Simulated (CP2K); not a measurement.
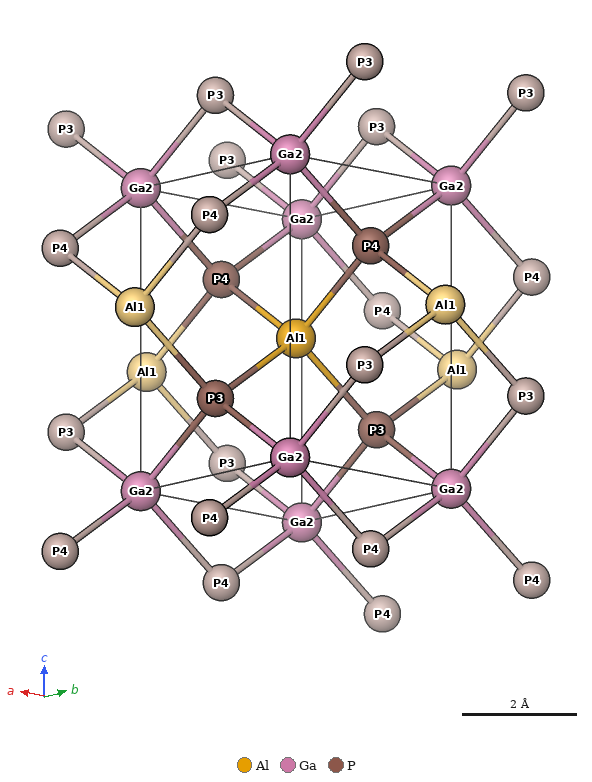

The input geometry (ball-and-stick view of the cell of the calculation, seen at an oblique angle; neighbours outside the cell are drawn fainter; atoms are numbered from 1 in the order of the input). An atom can appear more than once, as a periodic image. Near neighbours in the periodic cell (some may lie outside the picture): Al has 4 P at 2.37 Å; Ga has 4 P at 2.37 Å; P has 2 Al at 2.37 Å and 2 Ga at 2.37 Å.

Single-point calculation, with input and output: AlGaP2

System: AlGaP2 (P-4m2, 4 atoms in the cell).
Method: with the settings of its input (CP2K 2026.2).

The structure derives from a Materials Project entry. The geometry comes from this level: r2SCAN. It belongs to a series of runs on one base structure; here: CUTOFF = 1000.

Input
```
&GLOBAL
 PROJECT run
 RUN_TYPE ENERGY_FORCE
 PRINT_LEVEL LOW
&END GLOBAL
&FORCE_EVAL
 METHOD QS
 STRESS_TENSOR ANALYTICAL
 &DFT
  BASIS_SET_FILE_NAME BASIS_MOLOPT
  POTENTIAL_FILE_NAME GTH_POTENTIALS
  &QS
   EXTRAPOLATION USE_GUESS
  &END QS
  &MGRID
   CUTOFF 1000
   REL_CUTOFF 50
  &END MGRID
  &XC
   &XC_FUNCTIONAL PBE
   &END XC_FUNCTIONAL
  &END XC
  &KPOINTS
   SCHEME MONKHORST-PACK 5 5 5
   SYMMETRY F
   FULL_GRID F
  &END KPOINTS
  &SCF
   ADDED_MOS 10
   EPS_SCF 1e-6
   MAX_SCF 80
   &DIAGONALIZATION
   &END DIAGONALIZATION
   &MIXING
    METHOD BROYDEN_MIXING
    ALPHA 0.3
   &END MIXING
   &SMEAR
    METHOD FERMI_DIRAC
    ELECTRONIC_TEMPERATURE [K] 232
   &END SMEAR
   &PRINT
    &ITERATION_INFO
    &END ITERATION_INFO
   &END PRINT
  &END SCF
  &PRINT
   &BAND_STRUCTURE
    FILE_NAME bands.bs
    ADDED_MOS 6
    &KPOINT_SET
     UNITS B_VECTOR
     SPECIAL_POINT 0.00000000 0.00000000 0.00000000
     NPOINTS 0
    &END KPOINT_SET
    &KPOINT_SET
     UNITS B_VECTOR
     SPECIAL_POINT 0.00000000 0.50000000 0.00000000
     NPOINTS 0
    &END KPOINT_SET
    &KPOINT_SET
     UNITS B_VECTOR
     SPECIAL_POINT 0.50000000 0.50000000 0.00000000
     NPOINTS 0
    &END KPOINT_SET
    &KPOINT_SET
     UNITS B_VECTOR
     SPECIAL_POINT 0.00000000 0.00000000 0.50000000
     NPOINTS 0
    &END KPOINT_SET
    &KPOINT_SET
     UNITS B_VECTOR
     SPECIAL_POINT 0.00000000 0.50000000 0.50000000
     NPOINTS 0
    &END KPOINT_SET
    &KPOINT_SET
     UNITS B_VECTOR
     SPECIAL_POINT 0.50000000 0.50000000 0.50000000
     NPOINTS 0
    &END KPOINT_SET
    &KPOINT_SET
     UNITS B_VECTOR
     SPECIAL_POINT 0.46354200 0.46354200 0.00000000
     NPOINTS 0
    &END KPOINT_SET
    &KPOINT_SET
     UNITS B_VECTOR
     SPECIAL_POINT 0.00000000 0.00000000 0.05000000
     NPOINTS 0
    &END KPOINT_SET
   &END BAND_STRUCTURE
  &END PRINT
 &END DFT
 &SUBSYS
  &CELL
   A 3.86788868 0.00000000 0.00000000
   B 0.00000000 3.86788868 0.00000000
   C 0.00000000 -0.00000000 5.45870849
  &END CELL
  &COORD
   SCALED
   Al 0.50000000 0.50000000 0.50000000
   Ga 0.00000000 0.00000000 0.00000000
   P -0.00000000 0.50000000 0.25018689
   P 0.50000000 0.00000000 0.74981311
  &END COORD
  &KIND Al
   BASIS_SET DZVP-MOLOPT-SR-GTH
   POTENTIAL GTH-PBE
  &END KIND
  &KIND Ga
   BASIS_SET DZVP-MOLOPT-SR-GTH
   POTENTIAL GTH-PBE
  &END KIND
  &KIND P
   BASIS_SET DZVP-MOLOPT-SR-GTH
   POTENTIAL GTH-PBE
  &END KIND
 &END SUBSYS
 &PRINT
  &STRESS_TENSOR
  &END STRESS_TENSOR
  &FORCES
  &END FORCES
 &END PRINT
&END FORCE_EVAL
```

Command:
```bash
cp2k.psmp -i run.inp
```

Log
```
sxqm_u

 CP2K| version string:                                       CP2K version 2026.2
 CP2K|            -lib tblite libvori libbqb
 CP2K| Input file name                                                   run.inp

 GLOBAL| Force Environment number                                              1
 GLOBAL| Cholesky decomposition library                                ScaLAPACK
 GLOBAL| Direct generalized diagonalization requested                          F
 GLOBAL| Matrix multiplication library                                 ScaLAPACK

 GENERATE|  Preliminary Number of Bonds generated:                             0
 GENERATE|  Achieved consistency in connectivity generation.

 *******************************************************************************
 *******************************************************************************
 **                                                                           **
 **     #####                         ##              ##                      **
 **    ##   ##            ##          ##              ##                      **
 **   ##     ##                       ##            ######                    **
 **   ##     ##  ##   ##  ##   #####  ##  ##   ####   ##    #####    #####    **
 **   ##     ##  ##   ##  ##  ##      ## ##   ##      ##   ##   ##  ##   ##   **
 **   ##  ## ##  ##   ##  ##  ##      ####     ###    ##   ######   ######    **
 **    ##  ###   ##   ##  ##  ##      ## ##      ##   ##   ##       ##        **
 **     #######   #####   ##   #####  ##  ##  ####    ##    #####   ##        **
 **           ##                                                    ##        **
 **                                                                           **
 **                                                ... make the atoms dance   **
 **                                                                           **
 **                      J. Chem. Phys. 152, 194103 (2020)                    **
 **                                                                           **
 *******************************************************************************

 TOTAL NUMBERS AND MAXIMUM NUMBERS

  Total number of            - Atomic kinds:                                   3
                             - Atoms:                                          4
                             - Shell sets:                                     4
                             - Shells:                                        22
                             - Primitive Cartesian functions:                 18
                             - Cartesian basis functions:                     72
                             - Spherical basis functions:                     64

  Maximum angular momentum of- Orbital basis functions:                        3
                             - Local part of the GTH pseudopotential:          0
                             - Non-local part of the GTH pseudopotential:      4

 SCF PARAMETERS         Density guess:                                    ATOMIC
                        --------------------------------------------------------
                        max_scf:                                              80
                        max_scf_history:                                       0
                        max_diis:                                              4
                        --------------------------------------------------------
                        eps_scf:                                        1.00E-06
                        eps_scf_history:                                0.00E+00
                        eps_diis:                                       1.00E-01
                        eps_eigval:                                     1.00E-05
                        --------------------------------------------------------
                        level_shift [a.u.]:                             0.000000
                        added MOs                                        10    0
                        --------------------------------------------------------
                        Mixing method:                            BROYDEN_MIXING
                                                charge density mixing in g-space
                        --------------------------------------------------------
                        Smear method:                                FERMI_DIRAC
                        Electronic temperature [K]:                        232.0
                        Electronic temperature [a.u.]:                  7.35E-04
                        Accuracy threshold:                             1.00E-10
                        --------------------------------------------------------
                        No outer SCF

 Extrapolation method: initial_guess

 Number of electrons:                                                         26
 Number of occupied orbitals:                                                 13
 Number of molecular orbitals:                                                23

 Number of orbital functions:                                                 64
 Number of independent orbital functions:                                     64

 SCF WAVEFUNCTION OPTIMIZATION

  ------------------------------------------------------------------------------
     1 NoMix/Diag. 0.30E+00    0.8     1.41772819       -90.1043906733 -9.01E+01
     2 Broy./Diag. 0.30E+00    0.9     0.07848923       -89.6708358845  4.34E-01
     3 Broy./Diag. 0.30E+00    0.9     0.08083013       -89.8286014244 -1.58E-01
     4 Broy./Diag. 0.30E+00    0.9     0.02129127       -89.9245124492 -9.59E-02
     5 Broy./Diag. 0.30E+00    0.9     0.00272707       -89.9391238250 -1.46E-02
     6 Broy./Diag. 0.30E+00    1.0     0.00115502       -89.9235295216  1.56E-02
     7 Broy./Diag. 0.30E+00    0.9     0.00018542       -89.9167957817  6.73E-03
     8 Broy./Diag. 0.30E+00    0.9     0.00009052       -89.9164747305  3.21E-04
     9 Broy./Diag. 0.30E+00    0.9     0.00003613       -89.9168254106 -3.51E-04
    10 Broy./Diag. 0.30E+00    0.9     0.00000656       -89.9170111253 -1.86E-04
    11 Broy./Diag. 0.30E+00    0.9     0.00000431       -89.9170734564 -6.23E-05
    12 Broy./Diag. 0.30E+00    0.9     0.00000541       -89.9170869069 -1.35E-05
    13 Broy./Diag. 0.30E+00    1.0     0.00000060       -89.9170878853 -9.78E-07

  *** SCF run converged in    13 steps ***

  Electronic density on regular grids:        -25.9999999953        0.0000000047
  Core density on regular grids:               25.9999999968       -0.0000000032
  Total charge density on r-space grids:        0.0000000014
  Total charge density g-space grids:           0.0000000014

  Overlap energy of the core charge distribution:               0.00000000040139
  Self energy of the core charge distribution:               -135.73753378833825
  Core Hamiltonian energy:                                     37.56346839041683
  Hartree energy:                                              22.66718159300839
  Exchange-correlation energy:                                -14.41020408081723
  Electronic entropic energy:                                  -0.00000000000000
  Fermi energy:                                                 0.20137332622067

  Total energy:                                               -89.91708788532887
  Total energy (extrapolated to T->0):                        -89.91708788532887

 KPOINTS| Band Structure Calculation
 KPOINTS| Number of k-point sets                                               8
 KPOINTS| Number of added MOs/bands                                            6
 KPOINTS| Number of k-points in set    1                                       1
 KPOINTS| In units of b-vector [2pi/Bohr]
 KPOINTS| Special point     1 not specifi     0.000000     0.000000     0.000000
 KPOINTS| Time for k-point line                                            0.005
 KPOINTS| Number of k-points in set    2                                       1
 KPOINTS| In units of b-vector [2pi/Bohr]
 KPOINTS| Special point     1 not specifi     0.000000     0.500000     0.000000
 KPOINTS| Time for k-point line                                            0.005
 KPOINTS| Number of k-points in set    3                                       1
 KPOINTS| In units of b-vector [2pi/Bohr]
 KPOINTS| Special point     1 not specifi     0.500000     0.500000     0.000000
 KPOINTS| Time for k-point line                                            0.005
 KPOINTS| Number of k-points in set    4                                       1
 KPOINTS| In units of b-vector [2pi/Bohr]
 KPOINTS| Special point     1 not specifi     0.000000     0.000000     0.500000
 KPOINTS| Time for k-point line                                            0.005
 KPOINTS| Number of k-points in set    5                                       1
 KPOINTS| In units of b-vector [2pi/Bohr]
 KPOINTS| Special point     1 not specifi     0.000000     0.500000     0.500000
 KPOINTS| Time for k-point line                                            0.005
 KPOINTS| Number of k-points in set    6                                       1
 KPOINTS| In units of b-vector [2pi/Bohr]
 KPOINTS| Special point     1 not specifi     0.500000     0.500000     0.500000
 KPOINTS| Time for k-point line                                            0.005
 KPOINTS| Number of k-points in set    7                                       1
 KPOINTS| In units of b-vector [2pi/Bohr]
 KPOINTS| Special point     1 not specifi     0.463542     0.463542     0.000000
 KPOINTS| Time for k-point line                                            0.005
 KPOINTS| Number of k-points in set    8                                       1
 KPOINTS| In units of b-vector [2pi/Bohr]
 KPOINTS| Special point     1 not specifi     0.000000     0.000000     0.050000
 KPOINTS| Time for k-point line                                            0.005

 ENERGY| Total FORCE_EVAL ( QS ) energy [hartree]            -89.917081886127534

 FORCES| Atomic forces [hartree/bohr]
 FORCES|   Atom     x               y               z               |f|
 FORCES|      1  9.77559313E-12  8.23631447E-12  5.85366412E-09   5.85367808E-09
 FORCES|      2  5.51295183E-08  5.48536383E-08  6.56062306E-08   1.01746562E-07
 FORCES|      3 -8.23592297E-13 -3.37425792E-11  2.49516217E-03   2.49516217E-03
 FORCES|      4 -8.01602740E-11  2.87112496E-12 -2.49517184E-03   2.49517184E-03
 FORCES| Sum     5.50583101E-08  5.48310032E-08  6.17951327E-08
 FORCES| Total atomic force                                       9.92798814E-08

 STRESS| Analytical stress tensor [bar]
 STRESS|                        x                   y                   z
 STRESS|      x        2.26643673166E+04   1.01939114441E-02   1.03632905230E-02
 STRESS|      y        1.01939114441E-02   2.26643855988E+04   9.96296327969E-03
 STRESS|      z        1.03632905230E-02   9.96296327969E-03   2.03993216796E+04
 STRESS| 1/3 Trace                                             2.19093581983E+04
 STRESS| Determinant                                           1.04786003529E+13

 STRESS| Eigenvectors and eigenvalues of the analytical stress tensor [bar]
 STRESS|                        1                   2                   3
 STRESS| Eigenvalues   2.03993216795E+04   2.26643627656E+04   2.26643901500E+04
 STRESS|      x          -0.000004575292      0.913130830246      0.407666636890
 STRESS|      y          -0.000004398515     -0.407666636909      0.913130830239
 STRESS|      z           0.999999999980      0.000002384713      0.000005881613
```

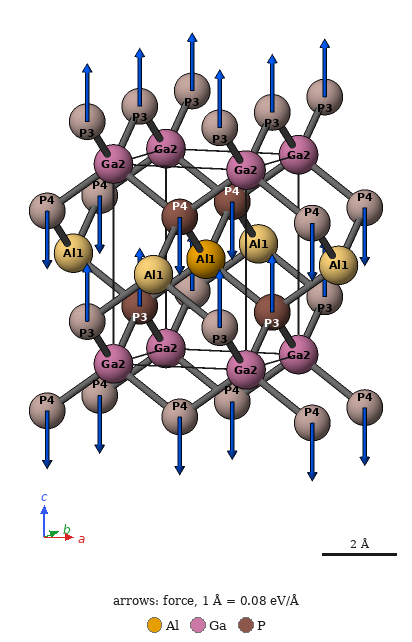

Forces on the atoms as blue arrows (ball-and-stick view of the cell of the calculation, seen slightly off an axis; neighbours outside the cell are drawn fainter; atoms are numbered from 1 in the order of the input). The largest act on P3, P4 (0.13 eV/Å). The geometry is not a stationary point of this energy.

Summary

- outcome: converged
- space group (tolerance 0.01 Å): P-4m2 (115)
- electrons treated: 26
- free energy: −2446.7684 eV
- band gap: 1.64 eV
- pressure: 2.19 GPa
- largest force (length of the vector): 0.128 eV/Å
- hardware: 2 threads of Arm Neoverse V2, 24 GiB of memory available, shared host
- wall time: 15 s (CPU time 25 s)
- peak memory: 0.52 GiB

Remarks

Settings chosen away from the usual ones: CUTOFF = 1000.
